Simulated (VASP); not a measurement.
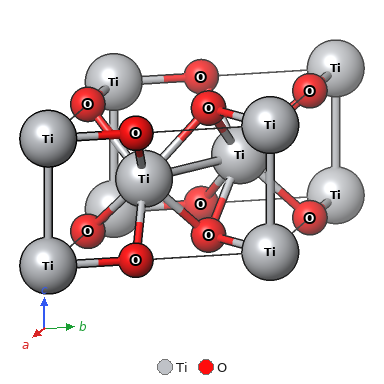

System: TiO, space group P-62m (No. 189). The picture shows the conventional cell.

Starting cell:
```
CELL_PARAMETERS angstrom
4.98909 0.00000 0.00000
-2.49454 4.32068 0.00000
0.00000 0.00000 2.87331
ATOMIC_POSITIONS crystal
Ti 0.00000 0.00000 0.00000
Ti 0.33333 0.66667 0.50000
Ti 0.66667 0.33333 0.50000
O 0.00000 0.39444 0.00000
O 0.39444 0.00000 0.00000
O 0.60556 0.60556 0.00000
```

How it was computed, with VASP 6.6.1: plane-wave DFT, no spin polarisation; energies at scaled volumes of the given cell, shape and fractions fixed, counted from the fit's minimum, third-order Birch-Murnaghan fit. Level: PBEsol.

| setting | value |
| --- | --- |
| k mesh | 6×6×9 |
| occupations | Fermi–Dirac |
| smearing width | 0.05 eV |
| potentials | VASP PAW PBE potentials, recommended |
| wave cutoff | 520 eV |

Describe the result: the energy and pressure against volume. The volume takes the values 9.70, 9.91, 10.12, 10.32, 10.53, 10.74, 10.94 Å³/atom.

A third-order Birch–Murnaghan fit gives V0 = 10.11 Å³/atom, B0 = 240 GPa and B′ = 4.4. The energy is 12.99 meV/atom at volume 9.70 Å³/atom and 44.85 meV/atom at 10.94 Å³/atom; the lowest computed point is at volume 10.12 Å³/atom (0.01 meV/atom). The pressure falls from 10.45 GPa at volume 9.70 Å³/atom to −16.25 GPa at 10.94 Å³/atom, and changes sign near 10.10 Å³/atom.

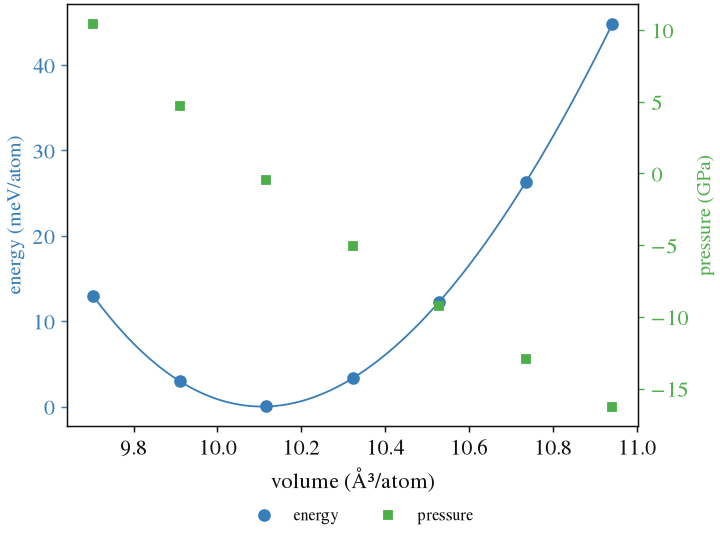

Keep in mind: the atomic fractions, and in a volume scan the shape, are frozen while scaling, which makes layered, chain and framework solids too stiff.

Wall time of the runs with 6 atoms in the input: PBEsol single point, 41 s; PBEsol equation of state (6 runs), 34 s to 4.8 min each. They ran on 2 MPI ranks of Intel Xeon Platinum 8259CL (Skylake/Cascade Lake). Launch command: `mpirun -np 2 vasp_std > vasp.out`. Each time covers all that its run computed. The hosts were shared, so the times are rough.
